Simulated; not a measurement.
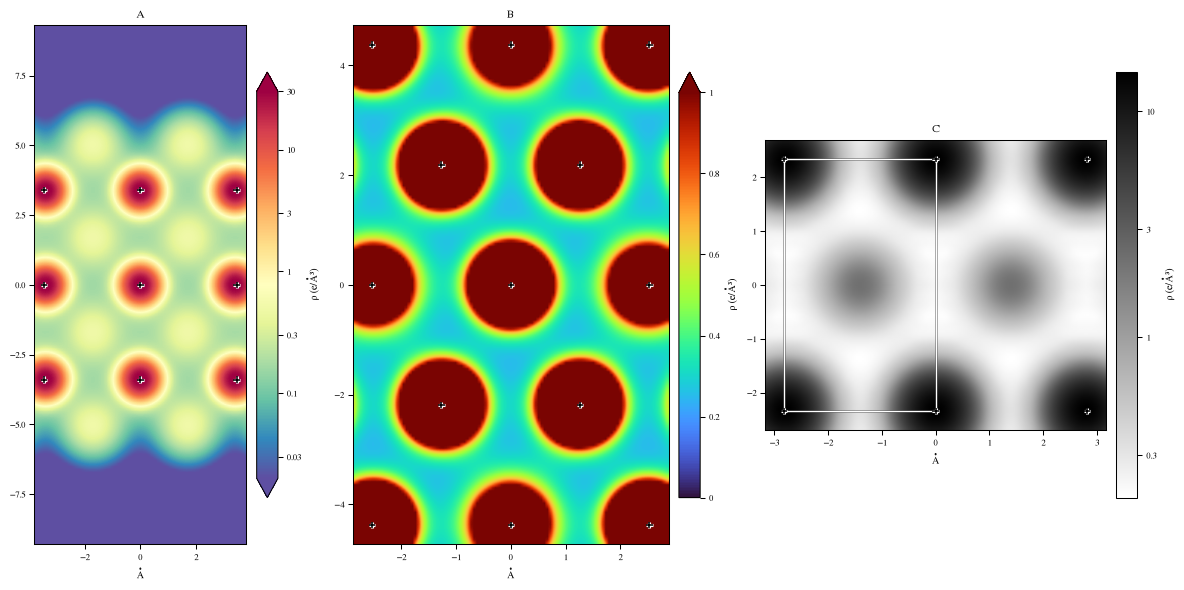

The valence charge density (pseudo) of 3 systems, each on a plane through atoms (crosses mark nuclei in the plane).

All numbers below come from DFT PBE, scalar-relativistic, plane waves, PAW.

System 1: Au, the (100) plane of the conventional cell. Space group P6₃/mmc; computed pressure about 22 GPa in this cell.

System 2: HfS (slab), the (010) plane of the calculation cell, a cut from vacuum to vacuum. Not relaxed (largest force 1.3 eV/Å).

```xyz
14
Lattice="3.4512 0.0000 0.0000 0.0000 5.8865 0.0000 0.0000 0.0000 25.1957" Properties=species:S:1:pos:R:3 pbc="T T T"
Hf    0.0000    2.9432    7.5000
S     1.7256    4.9054    7.5000
Hf    0.0000    0.0000    9.1992
S     1.7256    1.9621    9.1992
Hf    0.0000    2.9432   10.8986
S     1.7256    4.9054   10.8986
Hf    0.0000    0.0000   12.5978
S     1.7256    1.9621   12.5978
Hf    0.0000    2.9432   14.2970
S     1.7256    4.9054   14.2970
Hf    0.0000    0.0000   15.9965
S     1.7256    1.9621   15.9965
Hf    0.0000    2.9432   17.6957
S     1.7256    4.9054   17.6957
```

System 3: Ni3Ge, the (111) plane of the conventional cell. Space group Pm-3m; a cell that goes back to a database of computed crystals (as listed there, or changed since), not necessarily the ambient phase; computed without spin polarisation.

Match each panel to its system.

Panel A is system 2, HfS: the plane holds Hf. Panel B is system 3, Ni3Ge: the plane holds Ni and Ge. Ni–Ni (2.53 Å): ρ is about 0.31 e/Å³ halfway. Panel C is system 1, Au: the plane holds Au. Au–Au (2.81 Å): ρ at the midpoint is about 0.32 e/Å³.

Wall times: PBE cell relaxation (2 runs, 2 to 4 atoms), 28 to 36 s each; PBE single point (14 atoms), 2.4 min. They ran on one thread of Arm Neoverse V1 or Intel Xeon 6975P-C (Granite Rapids). Launch command of the longest: `dft run input.yaml --threads 1 --pin off --max-ram 2560MiB --backend cpu --events-out ev --progress --plain --runs-dir out`. Each time covers all that its run computed. The hosts were shared with other jobs. The program was a development build.
